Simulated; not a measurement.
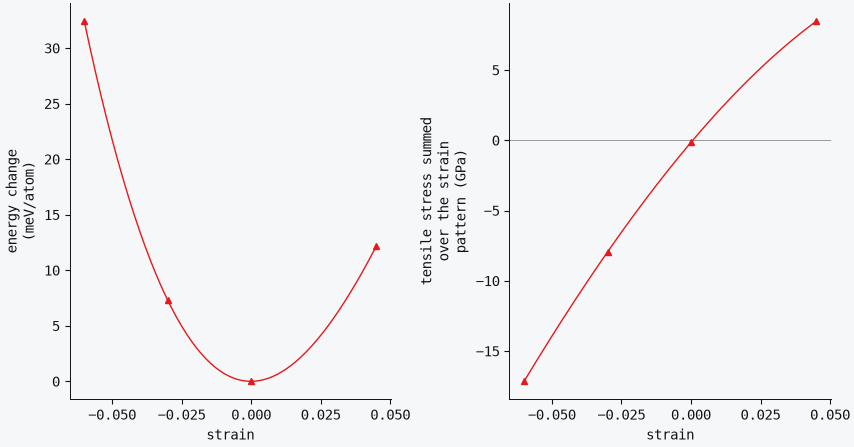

The figure shows the energy change and tensile stress summed over the strain pattern against strain for CoSi, space group Pm-3m (No. 221).

Structure:
```yaml
crystal:
  lattice:
    - [2.75206, 0.00000, 0.00000]
    - [0.00000, 2.75206, 0.00000]
    - [0.00000, 0.00000, 2.75206]
  atoms:
    - { symbol: Co, position: [0.00000, 0.00000, 0.00000] }
    - { symbol: Si, position: [0.50000, 0.50000, 0.50000] }
```

How it was computed, with an electronic-structure code: homogeneous strain of a crystal along one Voigt pattern with engineering shear, fractional coordinates fixed, by plane-wave density functional theory with PAW datasets, free energies less that of the undisturbed cell; scalar-relativistic. Level: PBEsol, collinear spin.

| setting | value |
| --- | --- |
| wave cutoff | 420 eV |
| k mesh | 22×22×22 |
| occupations | Gaussian |
| smearing width | 0.15 eV |
| k shift | (0, 0, 0) (mesh steps) |
| start | relaxed |
| strain pattern | (0, 0, 1, 0, 0, 0) (xx yy zz yz xz xy with engineering shear) |

Does the undistorted structure sit at the bottom of the curve?

Answer. Yes: the energy rises on both sides of the starting structure, which is therefore a minimum along this path.

Read off the course of the tensile stress summed over the strain pattern.

Answer. It rises from −17.2 GPa at strain −0.060 to 8.5 GPa at 0.045, and changes sign near 0.001.

Note: state may not be the lowest.

The computed values:

```csv
strain,energy change (meV/atom),tensile stress summed over the strain pattern (GPa)
-0.060,32.41,-17.2
-0.030,7.30,-8.0
0.000,0.00,-0.2
0.045,12.18,8.5
```

Cost: 4 of the runs behind this (PBEsol single point; inputs of 2 atoms) took 23 s to 2.2 min of wall time each, on one thread of Arm Neoverse V2. Launch command: `dft run input.yaml --threads 1 --pin off --max-ram 2560MiB --backend cpu --events-out ev --progress --plain --runs-dir out`. The hosts were shared with other jobs. The program was a development build.
